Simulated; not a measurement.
SiNi2: several calculations on one system

## 1. Relaxation

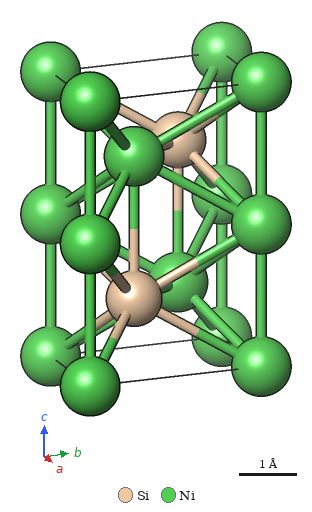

A crystal of SiNi₂ (set up in P6_3/mmc), before the relaxation. A ball-and-stick model of the cell of the calculation, seen slightly off an axis.

Case: volume × 1.10, shape and atoms relaxed.

All numbers below come from DFT PBEsol, scalar-relativistic, plane waves, PAW.

Input
```yaml
crystal:
  lattice:
    - [3.9823025124, 0.0, 0.0]
    - [-1.9911512562, 3.4487751413, 0.0]
    - [0.0, 0.0, 5.1038761568]
  atoms:
    - { symbol: Si, position: [0.3333333333, 0.6666666667, 0.75] }
    - { symbol: Si, position: [0.6666666667, 0.3333333333, 0.25] }
    - { symbol: Ni, position: [0.0, 0.0, 0.0] }
    - { symbol: Ni, position: [0.0, 0.0, 0.5] }
    - { symbol: Ni, position: [0.3333333333, 0.6666666667, 0.25] }
    - { symbol: Ni, position: [0.6666666667, 0.3333333333, 0.75] }
basis:
  ecutwfc: 420
kpoints:
  mp_grid: { grid: [12, 12, 8] }
hamiltonian:
  xc: pbesol
scf:
  occupations: { method: gaussian, width: 0.1 }
output:
  forces: true
  stress: true
  eigenvalues: true
relax:
  adjacent_minimum: "off"
  f_tol: 0.01
  max_steps: 30
  cell: { stress_tol: 0.1, fix: [volume] }
```

Launched with:
```bash
dft run input.yaml --threads 2 --pin off --max-ram 5120MiB --backend cpu --events-out ev --progress --plain --runs-dir out
```

Q: Where does the relaxation end?

A: After 2 accepted moves (3 points after the start) the energy has fallen by 0.2 meV per atom. All forces vanish by symmetry, so only the cell relaxes. Pressure: −17.31 GPa at the start and −17.16 GPa at the end. The SCF was repeated once at an unchanged geometry on a basis and grid sized afresh for the cell, which shifted the energy by less than 0.05 meV per atom at most. No atom moves by more than 0.005 Å relative to the cell. The drawn cell changes at constant volume: a = b 3.982 → 3.973 Å (−0.2 %), c 5.104 → 5.127 Å (+0.4 %). Near-neighbour distances that change, for instance: Si1–Ni5 2.552 → 2.563 Å, Ni3–Ni4 2.552 → 2.563 Å, Si1–Ni6 2.299 → 2.294 Å. The space group stays P6_3/mmc (No. 194).

Step by step:

| step | E − E(0), meV/atom | pressure, GPa | note |
| --- | --- | --- | --- |
| 0 | 0.00 | -17.31 |  |
| 1 | -0.12 | -17.26 |  |
| 2 | -0.20 | -17.16 |  |
| 3 | -0.20 | -17.16 | same geometry, new basis |

Limits of the set-up: an element that often carries a moment was run without spin polarisation.

## 2. Relaxation

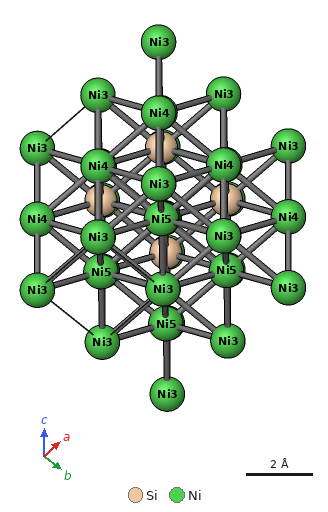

Solid SiNi2 (set up in P6_3/mmc), before the relaxation. A ball-and-stick model of the cell of the calculation, repeated 2 × 2 × 1 with one cell outlined, seen from a free direction.

Level of theory: DFT PBEsol, scalar-relativistic, plane waves, PAW.

Input file:
```yaml
crystal:
  lattice:
    - [3.836, 0.0, 0.0]
    - [-1.918, 3.3220734489, 0.0]
    - [0.0, 0.0, 4.948]
  atoms:
    - { symbol: Si, position: [0.3333333333, 0.6666666667, 0.75] }
    - { symbol: Si, position: [0.6666666667, 0.3333333333, 0.25] }
    - { symbol: Ni, position: [0.0, 0.0, 0.0] }
    - { symbol: Ni, position: [0.0, 0.0, 0.5] }
    - { symbol: Ni, position: [0.3333333333, 0.6666666667, 0.25] }
    - { symbol: Ni, position: [0.6666666667, 0.3333333333, 0.75] }
basis:
  ecutwfc: 420
kpoints:
  mp_grid: { grid: [12, 12, 8] }
hamiltonian:
  xc: pbesol
scf:
  occupations: { method: gaussian, width: 0.1 }
output:
  forces: true
  stress: true
  eigenvalues: true
  write_density: true
  write_potential: true
  elf: true
  volumetric_format: npy
relax:
  adjacent_minimum: "off"
  f_tol: 0.005
  max_steps: 80
  cell: { stress_tol: 0.05 }
```

Run as
```bash
dft run input.yaml --threads 2 --pin off --max-ram 5120MiB --backend cpu --events-out ev --progress --plain --runs-dir out
```

Q: What does the optimiser find from here?

A: No atom moves by more than 0.005 Å relative to the cell. Cell: a = b 3.836 → 3.868 Å (+0.8 %), c 4.948 → 4.917 Å (−0.6 %). Volume +1.1 %. Among the contacts that change: Si1–Ni6 2.215 → 2.233 Å, Ni3–Ni4 2.474 → 2.458 Å, Si1–Ni5 2.474 → 2.458 Å, Si1–Ni3 2.537 → 2.549 Å. The space group stays P6_3/mmc (No. 194). The energy falls by 14.8 meV per cell of the calculation in 3 accepted moves (4 points after the start). All forces vanish by symmetry, so only the cell relaxes. Pressure: 2.88 GPa at the start and −0.01 GPa at the end. The SCF was repeated once at an unchanged geometry on a basis and grid sized afresh for the cell, which shifted the energy by 0.3 meV per cell of the calculation at most. Cost: 24 s on 2 threads of Intel(R) Xeon(R) 6975P-C (Granite Rapids), with other jobs on the host, peak memory 0.59 GiB.

Step by step:

| step | E − E(0), meV/atom | pressure, GPa | volume, Å³/atom | note |
| --- | --- | --- | --- | --- |
| 0 | 0.00 | 2.88 | 10.509 |  |
| 1 | -1.64 | 1.35 | 10.569 |  |
| 2 | -2.41 | -0.03 | 10.622 |  |
| 3 | -2.41 | -0.02 | 10.621 |  |
| 4 | -2.46 | -0.01 | 10.621 | same geometry, new basis |

After the run, drawn alike:

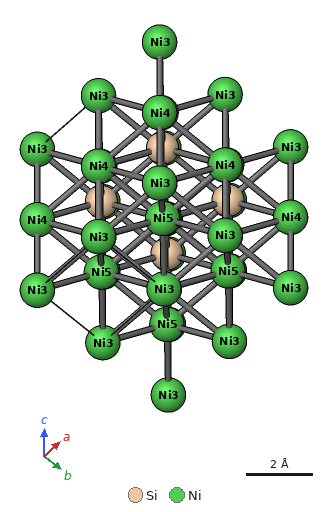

Limits of the set-up: an element that often carries a moment was run without spin polarisation.

## 3. A change

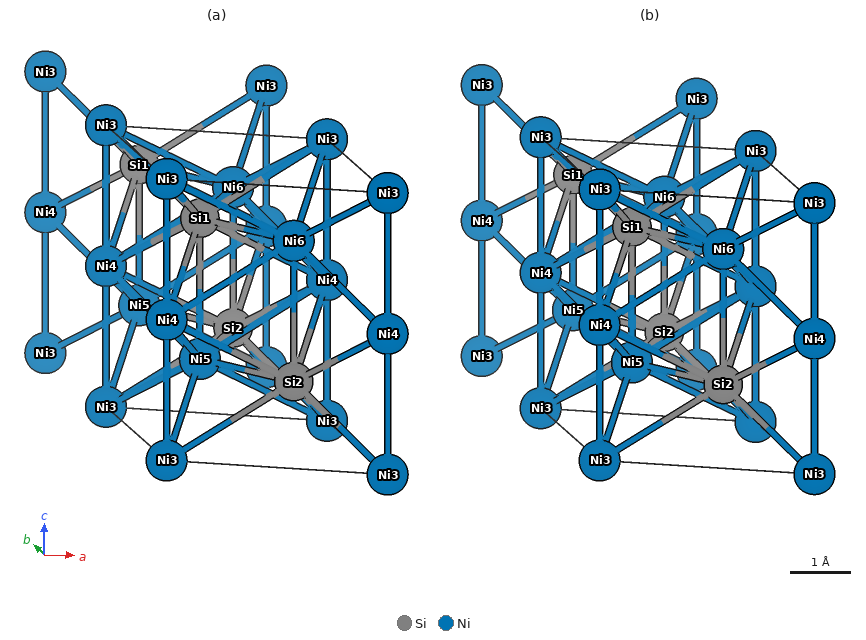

Left: a crystal of SiNi$_{2}$ (set up in P6_3/mmc). Right: the same structure after one change, at the same scale. The picture is a ball-and-stick view of the cell of the calculation, repeated 1 × 2 × 1 with one cell outlined, seen slightly off an axis.

The calculation used an electronic-structure code, DFT PBEsol, scalar-relativistic, plane waves, PAW. Set-up: plane-wave cutoff 420 eV; k-point mesh 12 × 12 × 8; occupations gaussian; smearing width 0.1 eV; no spin polarisation.

Q: What was changed?

A: The volume is changed by −9.0 %. The cell's shape and the atoms are relaxed at that volume.

Q: What does the change do?

A: The energy rises by 72.1 meV per atom. Pressure: 0.0 GPa before, 26.5 GPa after. The drawn cell changes as follows: a = b 3.868 → 3.761 Å (−2.8 %), c 4.917 → 4.733 Å (−3.7 %); the volume changes by −9.0 %. The atoms keep their places relative to the cell (all moves are under 0.005 Å). Some distances before and after: Ni–Si 2.458 → 2.367 Å, Ni–Ni 2.458 → 2.367 Å, Ni–Si 2.549 → 2.473 Å, Ni–Ni 2.549 → 2.473 Å. The space group stays P6_3/mmc (No. 194).

Limits of the set-up: an element that often carries a moment was run without spin polarisation.
